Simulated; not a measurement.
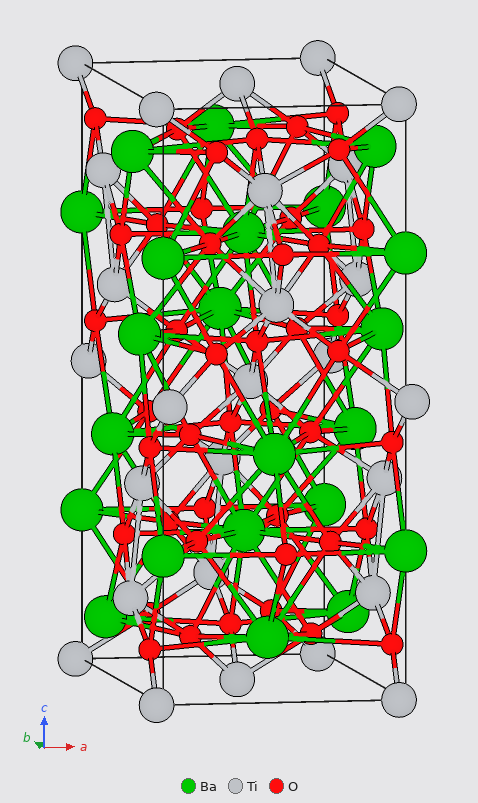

The crystal in a ball-and-stick representation, seen slightly off an axis. The conventional unit cell is outlined; an atom on or near a face, edge or corner is repeated at each equivalent position.

BaTiO3, space group C222_1 (No. 20), a = 5.76 Å, b = 9.91 Å, c = 13.99 Å, α = 90.00°, β = 90.00°, γ = 90.00°.

Run with DFT, HSE06, plane waves, PAW and these settings: an energy cutoff of 420 eV, k-points about 0.22 Å⁻¹ apart, no spin polarisation.

**Is the electronic structure metallic or gapped?**

An insulator at this level, with a gap of 3.60 eV, direct.

**What is the pressure at this volume?**

The computed pressure is -1.8 GPa (stretched: it would shrink).

It derives from a structure listed in the Materials Project. Earlier steps of the study may have refined or changed the cell and positions. It was run through an electronic-structure code as a DFT input.

Cost: the HSE06 single point behind this (30 atoms in its input) needed 8 min on one NVIDIA H100 GPU, with 4 threads of AMD EPYC 7R13 (Zen 3). The host was shared with other jobs. The program was a development build.
